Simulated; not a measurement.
System: Ba on In in In₂O₃.

Starting cell:
```
CELL_PARAMETERS angstrom
2.78760 1.60940 4.91900
-2.78760 1.60940 4.91900
0.00000 -3.21890 4.91900
ATOMIC_POSITIONS crystal
In 0.64280 0.64280 0.64280
In 0.85720 0.85720 0.85720
In 0.35720 0.35720 0.35720
In 0.14280 0.14280 0.14280
O 0.04660 0.75000 0.45340
O 0.75000 0.45340 0.04660
O 0.45340 0.04660 0.75000
O 0.95340 0.25000 0.54660
O 0.54660 0.95340 0.25000
O 0.25000 0.54660 0.95340
```

Computed with an electronic-structure code: plane-wave DFT with PAW datasets, no spin-orbit coupling: charge states of a defect in a supercell, each relaxed, energies with the Fermi level at the host's valence band top, point-charge and alignment terms added, levels over that top; states with a carrier in a band of the host get no energy and no level, and a charge is named only where none of them lies lower; host gap over the whole zone. Level: PBE.

- host atoms in supercell: 40
- wave cutoff: 420 eV
- k mesh: 2×2×2
- k shift: (0.5, 0.5, 0.5) (mesh steps)
- xc grid: 2
- gaussian smearing: 0.02 eV
- start displacement: 0 Å
- electrons started on: no chosen atoms
- host gap: 0.962 eV

Describe the result: the formation energy of each charge state against the Fermi level.

The stable charge changes at 0.57 eV (0/−1) above the valence band top. Of the charges run, the lowest is 0 at the valence band top, 0 at mid-gap and −1 at the conduction band bottom, 0.96 eV higher. With the Fermi level at mid-gap the formation energy is 0.5 eV against the elements' standard states.

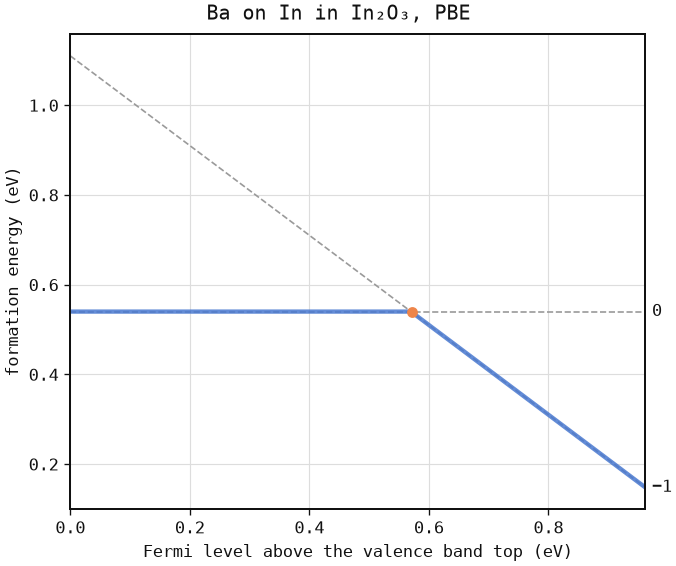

The thick line follows the lowest charge state; the axis spans the host's computed gap.

Caveats: no random start, atoms held to the supercell's symmetry; potential alignment in doubt; small supercell.

Wall time of the runs with 40 atoms in the input: PBE single point, 3.2 s; PBE relaxation (2 runs), 25 s to 2 min each. They ran on 8 threads of Arm Neoverse V2. Launch command: `dft run input.yaml --threads 8 --pin off --max-ram 16384MiB --backend cpu --events-out ev --progress --plain --runs-dir out`. Each time covers all that its run computed. The machines were shared with other jobs. The program was a development build.
